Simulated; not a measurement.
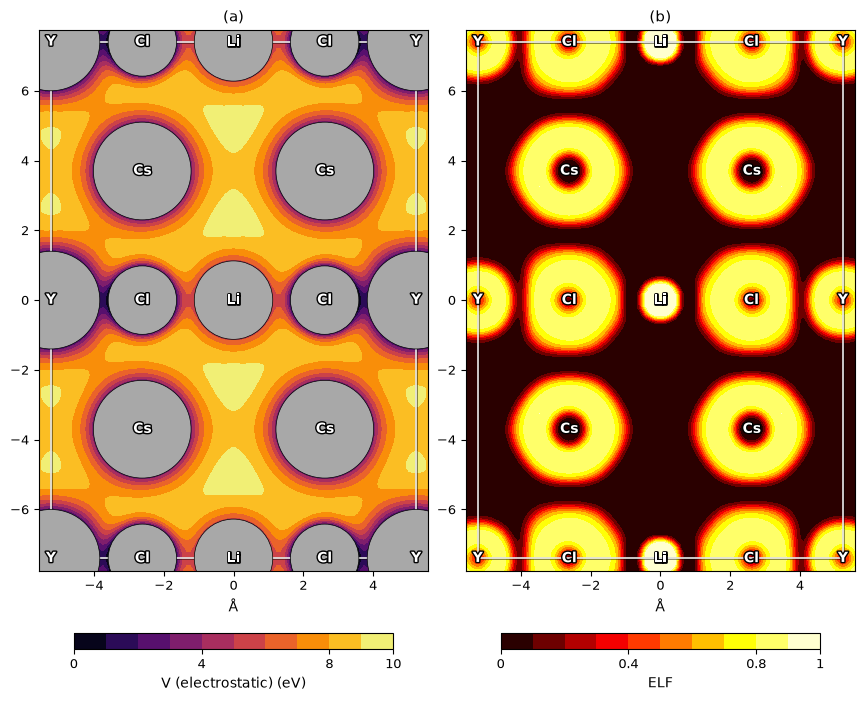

Figure 1: Cs$_{2}$LiYCl$_{6}$. (a) electrostatic potential energy of an electron; (b) ELF on the (011) plane of the conventional cell. Grey discs cover the atomic cores in the potential map.

Space group Fm-3m.

All numbers below come from DFT, PAW plane waves, r2SCAN.

Core electrons are frozen (PAW), and the valence fields are smoothed inside the atomic spheres.

### Describe what can be read from this map.

- The section cuts through Y, Cl, Li and Cs sites.
- Li–Cl (2.61 Å): the ELF peaks at about 0.90 in the valence shell of Cl, 0.8 Å from its nucleus, and falls to about 0 next to Li; an ionic contact with no shared pair.
- Y–Cl (2.62 Å): the ELF peaks at about 0.85 in the valence shell of Cl, 0.8 Å from its nucleus, and is about 0.25 at the midpoint: an ionic contact with no shared pair.
- Cs–Cl (3.70 Å): the ELF is about 0 at the midpoint (a largely ionic contact).
- The features right at Y, Li and Cs lie inside the PAW spheres, where the map follows smoothed inner orbitals and isn't to be read closely.
- Outside the cores the potential energy rises away from the atoms and is highest about 2.0 Å from the nearest atoms; its zero is arbitrary.

### Does the calculation make it a metal, or give it a gap?

It is gapped, with a Kohn–Sham gap of 5.5 eV at the computed k-points (the band edges may lie off the mesh, which would make the gap smaller).

The run behind this (10 atoms in its input) took 63 s (wall time) on one thread (processor not recorded). The program was a development build.
